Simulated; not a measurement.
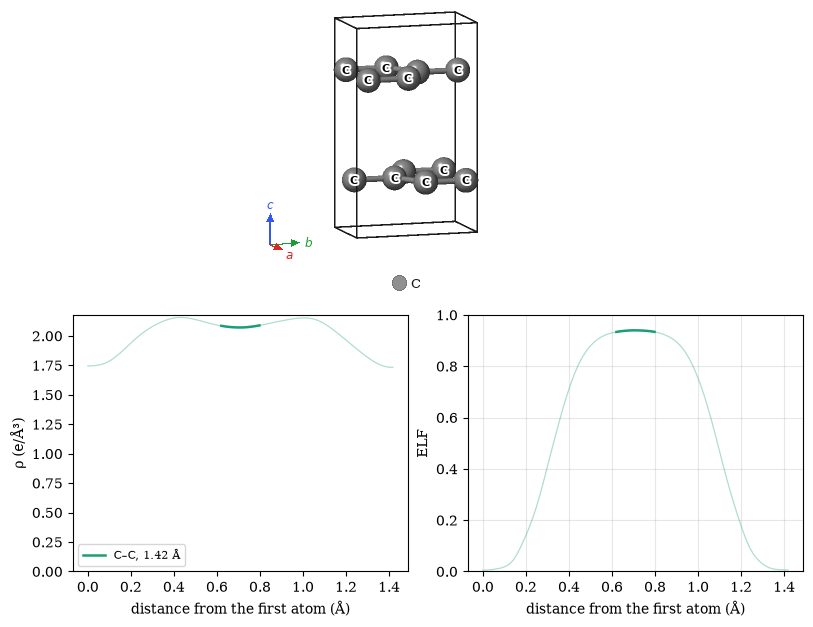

*C. Valence pseudo-density and ELF along straight lines between neighbouring atoms. Thin, pale parts lie inside the atomic spheres. The structure is drawn too.*

Space group Cmcm.

All numbers below come from DFT r2SCAN, scalar-relativistic, plane waves, PAW.

In a PAW calculation such maps are meaningful between the atoms, not at the nuclei.

```
CELL_PARAMETERS angstrom
2.45584 0.00000 0.00000
0.00000 4.25351 0.00000
0.00000 0.00000 7.12353
ATOMIC_POSITIONS crystal
C 0.00000 0.42846 0.75000
C 0.50000 0.92846 0.75000
C 0.00000 0.90495 0.25000
C 0.50000 0.40495 0.25000
C 0.00000 0.09505 0.75000
C 0.50000 0.59505 0.75000
C 0.00000 0.57154 0.25000
C 0.50000 0.07154 0.25000
```

### What can be read from the curves?

C–C (1.42 Å): ρ at the midpoint is about 2.1 e/Å³; the ELF peaks at about 0.95 between the atoms.

The r2SCAN single point behind this (4 atoms in its input) took 3.7 s of wall time on 2 threads of Arm Neoverse V2, with a peak memory of 0.41 GiB. The host was shared, and the program was a development build.
